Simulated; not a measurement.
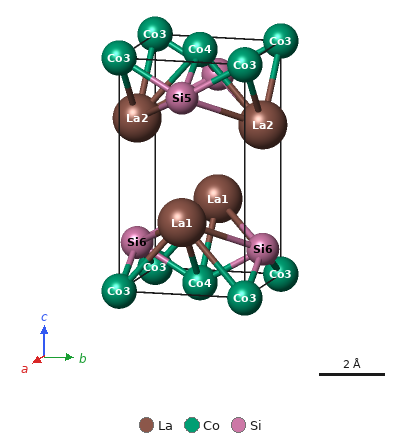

**Figure 1.** The structure (ball-and-stick view of the cell of the calculation, seen slightly off an axis; atoms are numbered from 1 in the order of the input).

# Density-of-states calculation, with input and output: LaCoSi (part 1 of 2)

- system: LaCoSi (P4/nmm, 6 atoms in the cell)
- method: DFT PBE, spin-orbit coupling, plane waves, PAW

The structure derives from a Materials Project entry. Figures and captions count atoms from 1; the log counts them from 0 in places.

The program's output:
```
Warning: output.stress: scf.convergence.dr2_threshold = 1e-7 eV (the SCF's general default) is looser than the 6e-10 eV advised for a printed stress (1e-10 eV for each atom of the cell: 6). What an SCF threshold leaves in a stress goes as its square root, and in the free energy as the threshold itself, and one threshold admits the most on a small cell: of the crystals measured, under no hybrid functional and no lock of the moments, on runs that ended without the residual-converged pass, on stresses that held no estimate of that error, the worst erred by over 100 MPa in a component at 1e-7 eV an atom and by under 5 at 1e-10. Set scf.convergence.dr2_threshold to 6e-10 eV or tighter. The threshold is an SCF's pass mark: one that does not reach it within its budget of iterations ends unconverged, or closes short of it on a stop that the run arms, and scf.convergence.dr2_threshold's page says what that costs each kind of run
La: projections on atomic orbitals take those of the free atom [Kr 4d10] 4f0 5s2 5p6 5d1 6s2, of charge +0.00 (hamiltonian.pseudopotentials.projection_atoms); the dataset's partial waves leave at most 8.5e-6 of an orbital's norm unspanned inside its sphere
Engine: dft, aarch64-unknown-linux-gnu
Pseudopotentials: kind: paw_fr
Pseudopotential: La, paw_fr, valence charge 11, recommended cutoff 420 eV (normal), La.paw#standard-fr
Pseudopotential: Co, paw_fr, valence charge 17, recommended cutoff 420 eV (normal), Co.paw#standard-fr
Pseudopotential: Si, paw_fr, valence charge 4, recommended cutoff 420 eV (normal), Si.paw#standard-fr
Functional definition: PBE
  parameter kappa = 0.804
  parameter beta = 0.06672455060314922
  exchange = pbe_x(kappa = kappa, mu = beta*pi^2/3)
  correlation = pbe_c(beta = beta)
Crystal: 6 atoms, lattice volume = 120.473 Å³
Basis set: ecut = 420 eV, 2377 PW (Γ), exchange–correlation on 60×60×100 points (8 copies of the dense FFT grid, shifted against one another)
Bands: 78, of which v1, the nominal top of the filled ones, is band 64 counted from 1 (63 counted from 0)
Symmetry: 8 space group operations + 8 with time reversal
Magnetic group: BNS 129.417 (UNI 1077), of the structure as read, at distance tolerance 4.9e-5 Å
k-points: 84 of 600 (time reversal used)
Projection manifold: j_resolved (fully-relativistic pseudo-atomic orbitals)
Non-local potential: La, projectors of the file, l = 0: 3, l = 1: 4, l = 2: 4, l = 3: 6
Non-local potential: Co, projectors of the file, l = 0: 3, l = 1: 4, l = 2: 6, l = 3: 2
Non-local potential: Si, projectors of the file, l = 0: 2, l = 1: 4, l = 2: 4
PAW form: soft (Blöchl's): semilocal exchange-correlation on the pseudo side does not see the compensation charge
PAW one-centre angular grid: La, 590 points (default); XC on 64 Gauss nodes
PAW one-centre angular grid: Co, 590 points (default); XC on 64 Gauss nodes
PAW one-centre angular grid: Si, 110 points (default); XC on 64 Gauss nodes
Initial density: superposition of atomic densities (chi_scale 0.1, normalization cell, long waves kept (reshape's long-wave potential 0.11 eV rms))
Starting moments: Σ|m| = 3 μB on 2 of 6 sites
Initial wavefunctions: pseudopotential atomic-orbital guess
Functional: x = pbe(κ = 0.804, μ = 0.2195149727645171), c = pbe(β = 0.06672455060314922)
SCF iter   1: F=—  HF=-24042.022891 eV  |F-HF|=—  |Δ(HF+E_count)|=         —  Δρ=2.42e-1  dr2=6.30e1  dr2_m=1.24e0  ethr=3.10e-3  |M|=1.13e0 ∫|m|=2.18e0 μB  |m|>n=0.0e0 m-floor=0.0e0 τ_xc=0.0e0 mc-row=0.0e0  β_m=0.30  ⟨swp⟩=6.2  Hψ=37283  notcnv=0
preconditioner: auto → Kerker (q_TF=auto, 2.455 Å⁻¹)  [metal: Δε(μ)=0.002 eV  Ē_g=7.870 eV  σ=0.050 eV  W_gap=0.03  n_scr=36 (ndim 8)  ℏωp=22.4 eV  f_vac=0.000  D(μ)=10.67/eV (n_scr^D=132)]
spin=Noncollinear: Kerker preconditioning applied to the charge; magnetization (m_x, m_y, m_z) channels mix plain (no charge-response kernel on spin).
SCF iter   2: F=—  HF=-24044.598409 eV  |F-HF|=—  |Δ(HF+E_count)|=    2.58e0  Δρ=2.64e-1  dr2=7.51e1  dr2_m=3.54e0  ethr=3.10e-3  |M|=4.34e-1 ∫|m|=6.73e-1 μB  |m|>n=0.0e0 m-floor=0.0e0 τ_xc=7.9e-4 mc-row=0.0e0  β_m=0.30  ⟨swp⟩=4.6  Hψ=18204  notcnv=0  defer=559
SCF iter   3: F=—  HF=-24039.433959 eV  |F-HF|=—  |Δ(HF+E_count)|=    5.16e0  Δρ=3.97e-2  dr2=2.61e0  dr2_m=4.36e-1  ethr=3.10e-3  |M|=8.28e-1 ∫|m|=1.48e0 μB  |m|>n=0.0e0 m-floor=0.0e0 τ_xc=3.7e-4 mc-row=0.0e0  β_m=0.30  ⟨swp⟩=3.8  Hψ=16003  notcnv=0  defer=604
SCF iter   4: F=—  HF=-24039.351098 eV  |F-HF|=—  |Δ(HF+E_count)|=   8.29e-2  Δρ=3.27e-2  dr2=4.32e-1  dr2_m=2.96e-1  ethr=3.10e-3  |M|=7.12e-1 ∫|m|=1.45e0 μB  |m|>n=0.0e0 m-floor=0.0e0 τ_xc=2.2e-4 mc-row=0.0e0  β_m=0.30  ⟨swp⟩=2.9  Hψ=10082  notcnv=0  defer=592
SCF iter   5: F=—  HF=-24039.341993 eV  |F-HF|=—  |Δ(HF+E_count)|=   9.10e-3  Δρ=2.44e-2  dr2=4.12e-1  dr2_m=1.65e-1  ethr=6.74e-4  |M|=7.66e-1 ∫|m|=1.36e0 μB  |m|>n=0.0e0 m-floor=0.0e0 τ_xc=2.1e-4 mc-row=0.0e0  β_m=0.30  ⟨swp⟩=2.7  Hψ=11160  notcnv=0  defer=592
SCF iter   6: F=—  HF=-24039.324099 eV  |F-HF|=—  |Δ(HF+E_count)|=   1.79e-2  Δρ=2.01e-2  dr2=8.99e-3  dr2_m=1.11e-1  ethr=6.43e-4  |M|=7.09e-1 ∫|m|=1.34e0 μB  |m|>n=0.0e0 m-floor=0.0e0 τ_xc=1.8e-4 mc-row=0.0e0  β_m=0.30  ⟨swp⟩=2.3  Hψ=8005  notcnv=0  defer=591
SCF iter   7: F=—  HF=-24039.346701 eV  |F-HF|=—  |Δ(HF+E_count)|=   2.26e-2  Δρ=1.65e-2  dr2=1.06e-1  dr2_m=7.56e-2  ethr=1.41e-5  |M|=6.77e-1 ∫|m|=1.30e0 μB  |m|>n=0.0e0 m-floor=0.0e0 τ_xc=1.8e-4 mc-row=0.0e0  β_m=0.30  ⟨swp⟩=2.6  Hψ=12882  notcnv=0  defer=591
Mixer restart at iter 7: flushing history
spin-set hold released at iteration 7 (site moments contracting): the magnetisation degrees of freedom join the quasi-Newton model from the next iteration; the mixer history was flushed
SCF iter   8: F=—  HF=-24039.352109 eV  |F-HF|=—  |Δ(HF+E_count)|=   5.41e-3  Δρ=1.32e-2  dr2=2.54e-2  dr2_m=4.84e-2  ethr=1.41e-5  |M|=6.85e-1 ∫|m|=1.25e0 μB  |m|>n=0.0e0 m-floor=0.0e0 τ_xc=2.0e-4 mc-row=0.0e0  β_m=0.40  ⟨swp⟩=2.5  Hψ=12321  notcnv=0  defer=591
SCF iter   9: F=—  HF=-24039.360913 eV  |F-HF|=—  |Δ(HF+E_count)|=   8.80e-3  Δρ=1.24e-2  dr2=1.63e-1  dr2_m=3.27e-2  ethr=1.41e-5  |M|=6.43e-1 ∫|m|=1.22e0 μB  |m|>n=0.0e0 m-floor=0.0e0 τ_xc=2.0e-4 mc-row=0.0e0  β_m=0.20  ⟨swp⟩=2.8  Hψ=12699  notcnv=0  defer=591
SCF iter  10: F=—  HF=-24039.356660 eV  |F-HF|=—  |Δ(HF+E_count)|=   4.25e-3  Δρ=6.74e-3  dr2=9.96e-3  dr2_m=1.26e-2  ethr=1.41e-5  |M|=6.55e-1 ∫|m|=1.16e0 μB  |m|>n=0.0e0 m-floor=0.0e0 τ_xc=2.1e-4 mc-row=0.0e0  β_m=0.53  ⟨swp⟩=2.7  Hψ=13292  notcnv=0  defer=586
SCF iter  11: F=—  HF=-24039.358821 eV  |F-HF|=—  |Δ(HF+E_count)|=   2.16e-3  Δρ=1.71e-3  dr2=3.50e-4  dr2_m=8.04e-4  ethr=1.41e-5  |M|=6.33e-1 ∫|m|=1.06e0 μB  |m|>n=0.0e0 m-floor=0.0e0 τ_xc=2.1e-4 mc-row=0.0e0  β_m=0.65  ⟨swp⟩=2.0  Hψ=9390  notcnv=0  defer=586
SCF iter  12: F=—  HF=-24039.359025 eV  |F-HF|=—  |Δ(HF+E_count)|=   2.05e-4  Δρ=7.03e-4  dr2=4.85e-4  dr2_m=5.03e-5  ethr=5.47e-7  |M|=6.26e-1 ∫|m|=1.03e0 μB  |m|>n=0.0e0 m-floor=0.0e0 τ_xc=2.1e-4 mc-row=0.0e0  β_m=0.83  ⟨swp⟩=2.1  Hψ=11354  notcnv=0  defer=586
SCF iter  13: F=—  HF=-24039.359080 eV  |F-HF|=—  |Δ(HF+E_count)|=   5.50e-5  Δρ=3.58e-4  dr2=1.38e-4  dr2_m=4.48e-6  ethr=5.47e-7  |M|=6.25e-1 ∫|m|=1.01e0 μB  |m|>n=0.0e0 m-floor=0.0e0 τ_xc=2.0e-4 mc-row=0.0e0  β_m=0.80  ⟨swp⟩=2.0  Hψ=7075  notcnv=0  defer=586
SCF iter  14: F=—  HF=-24039.359074 eV  |F-HF|=—  |Δ(HF+E_count)|=   6.90e-6  Δρ=2.40e-5  dr2=3.90e-7  dr2_m=1.59e-7  ethr=2.16e-7  |M|=6.26e-1 ∫|m|=1.01e0 μB  |m|>n=0.0e0 m-floor=0.0e0 τ_xc=2.0e-4 mc-row=0.0e0  β_m=0.90  ⟨swp⟩=2.0  Hψ=7483  notcnv=0  defer=586
SCF iter  15: F=—  HF=-24039.359121 eV  |F-HF|=—  |Δ(HF+E_count)|=   4.72e-5  Δρ=1.82e-5  dr2=5.11e-7  dr2_m=5.22e-8  ethr=1.56e-10  |M|=6.26e-1 ∫|m|=1.01e0 μB  |m|>n=0.0e0 m-floor=0.0e0 τ_xc=1.9e-4 mc-row=0.0e0  β_m=0.90  ⟨swp⟩=17.0  Hψ=41287  notcnv=0
SCF iter  16: F=—  HF=-24039.359121 eV  |F-HF|=—  |Δ(HF+E_count)|=   8.02e-8  Δρ=2.29e-5  dr2=6.46e-7  dr2_m=6.04e-9  ethr=6.09e-10  |M|=6.26e-1 ∫|m|=1.01e0 μB  |m|>n=0.0e0 m-floor=0.0e0 τ_xc=1.9e-4 mc-row=0.0e0  β_m=0.77  ⟨swp⟩=2.0  Hψ=7865  notcnv=0
SCF iter  17: F=-24039.359121 eV  HF=-24039.359121 eV  |F-HF|=1.73e-8  |Δ(HF+E_count)|=   1.42e-8  Δρ=4.20e-6  dr2=2.13e-8  dr2_m=3.87e-10  ethr=1.56e-10  |M|=6.26e-1 ∫|m|=1.01e0 μB  |m|>n=0.0e0 m-floor=0.0e0 τ_xc=1.9e-4 mc-row=0.0e0  ⟨swp⟩=3.0  Hψ=24035  notcnv=0
SCF 1 converged in 17 iterations: F = -24039.359121 eV  dr2 = 2.13e-8
  greatest PAW one-centre occupation: 1.000 electrons in one spin orbital (limit 2), on the Co atom at site 3 (counted from 0), in its partial waves of l = 0
```

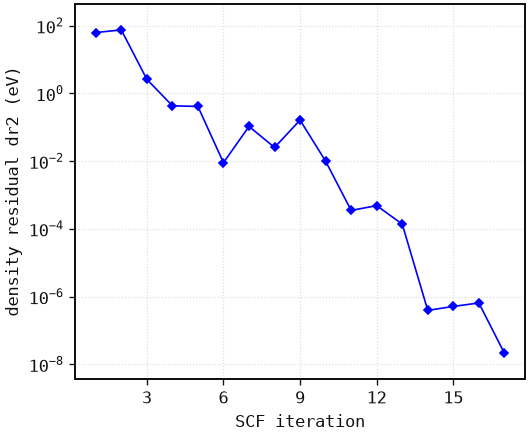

**Figure 2.** Convergence of the self-consistent field: density residual dr2 against the SCF iteration. The residual falls unevenly and jumps up by a factor of two or more 2 times on the way down.

```
SCF converged after 17 iterations
Magnetization: |M| = 0.6260 μB,  M = (-0.0000, -0.0000, +0.6260) μB
Absolute magnetization: 1.0079 μB (∫|m|, with the PAW one-centre terms)
  site 0: m = (-0.0000, +0.0000, -0.0219) μB, |m| = 0.0219 μB  (R = 1.25 Å)
  site 1: m = (+0.0000, +0.0000, -0.0219) μB, |m| = 0.0219 μB  (R = 1.25 Å)
  site 2: m = (+0.0000, -0.0000, +0.4035) μB, |m| = 0.4035 μB  (R = 0.96 Å)
  site 3: m = (-0.0000, -0.0000, +0.4035) μB, |m| = 0.4035 μB  (R = 0.96 Å)
  site 4: m = (+0.0000, -0.0000, -0.0090) μB, |m| = 0.0090 μB  (R = 0.96 Å)
  site 5: m = (-0.0000, -0.0000, -0.0090) μB, |m| = 0.0090 μB  (R = 0.96 Å)
Free energy (F): -24039.359121 eV
Harris-Foulkes:  -24039.359121 eV  (|F-HF|=1.73e-8)
Internal energy: -24039.355732 eV  (E = F + TS)
E sigma→0 (E₀):  -24039.357426 eV
Entropy (-TS):   -0.003389 eV (-0.565 meV/atom)
Fermi energy:    12.437713 eV
--- Per-component energies (eV) ---
  E_band       = -690.263845
  E_kinetic    = 1384.128562
  E_local      = -11255.414696  (includes V_loc(G=0)·N_el)
  E_nonlocal   = 1149.731110
  E_hartree    = 4974.647596
  E_xc         = -711.546157
  E_vxc        = -805.011053  (∫ρ·V_xc dr)
  E_paw        = -14900.384108  (= ΣΔE_a)
  E_vpaw       = -1113.013277  (= ΣTr[D̂ρ^β])
  E_aug_tail   = 0.000198  (compensation charges beyond the density's cutoff)
  E_ewald      = -4680.518238
  E_smearing   = -0.003389  (= −TS)
  E_closure    = -0.000000  (closes the sum)
  Σ components = -24039.359121   (vs F -24039.359121, Δ=0.00e0)
--- Forces (eV/Å), atoms counted from 1 ---
  atom   1  La     0.00000000     0.00000000     0.00492808
  atom   2  La     0.00000000     0.00000000    -0.00492808
  atom   3  Co    -0.00000000     0.00000000     0.00000000
  atom   4  Co    -0.00000000     0.00000000     0.00000000
  atom   5  Si     0.00000000     0.00000000    -0.00944016
  atom   6  Si     0.00000000     0.00000000     0.00944016
  max |Σ_I F_I| component: 6.94e-18 eV/Å
--- Stress (GPa, compression-positive) ---
        0.029092       0.000000       0.000000
        0.000000       0.029092       0.000000
        0.000000       0.000000      -0.026433
  P = ⅓ Tr σ = 0.0106 GPa (0.106 kbar)
--- Band table (eV; the first three rows and the last of 84) ---
```

The PBE single point with spin-orbit coupling behind this (6 atoms in its input) needed 4.7 min of wall time on 4 threads of Arm Neoverse N1, with a peak memory of 2.2 GiB. Command: `dft run input.yaml --threads 4 --pin off --max-ram 10240MiB --backend cpu --events-out ev --progress --plain --runs-dir out`. The host was shared, so the time is rough. The program was a development build.
